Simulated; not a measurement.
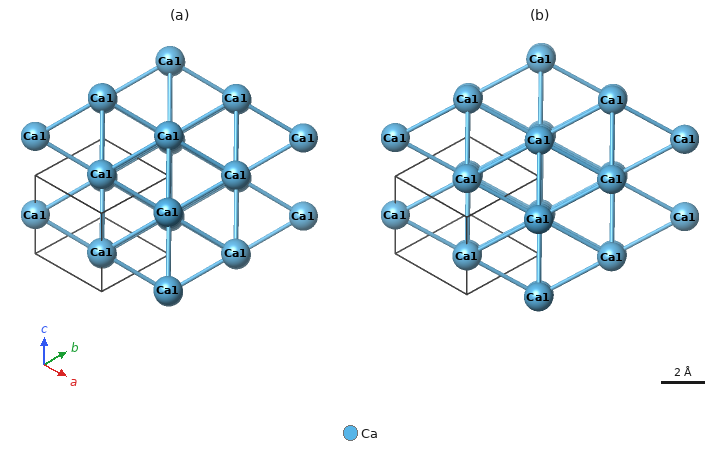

Left: a symmetric starting cell of Ca. Right: the same structure after one change, at the same scale. The picture is a ball-and-stick view of the conventional cell (2 times the calculation's cell), repeated 2 × 2 × 2 with one cell outlined, seen from a free direction. Lengths and directions refer to the drawn axes.

Theory: DFT PBEsol, scalar-relativistic, plane waves, PAW. Settings: plane-wave cutoff 420 eV; k-point mesh 14 × 14 × 14; occupations gaussian; smearing width 0.1 eV; no spin polarisation.

Q: What distinguishes the right structure from the left one?

A: The cell is strained by −1.0 % along c and +8.0 % across it (volume +15.3 %), the atoms keeping their fractional coordinates. No relaxation follows. The starting cell wasn't computed here and needn't be at equilibrium, so the pressure needn't be due to the change alone.

Q: How do the computed properties respond?

A: Among the bonded contacts that change: Ca–Ca 3.814 → 4.007 Å. The space group stays I4/mmm (No. 139). The pressure is −2.5 GPa (not all of it need come from the change, since the unchanged cell can be under pressure at this level too). The principal stresses (compression positive) are −2.4 GPa along c and −2.6 GPa across it. All forces vanish by symmetry.

The PBEsol single point behind this took 5.8 s of wall time on one thread (processor not recorded). The command was `dft run input.yaml --threads 1 --pin off --max-ram 1331MiB --backend cpu --events-out ev --progress --plain --runs-dir out`. The program was a development build.
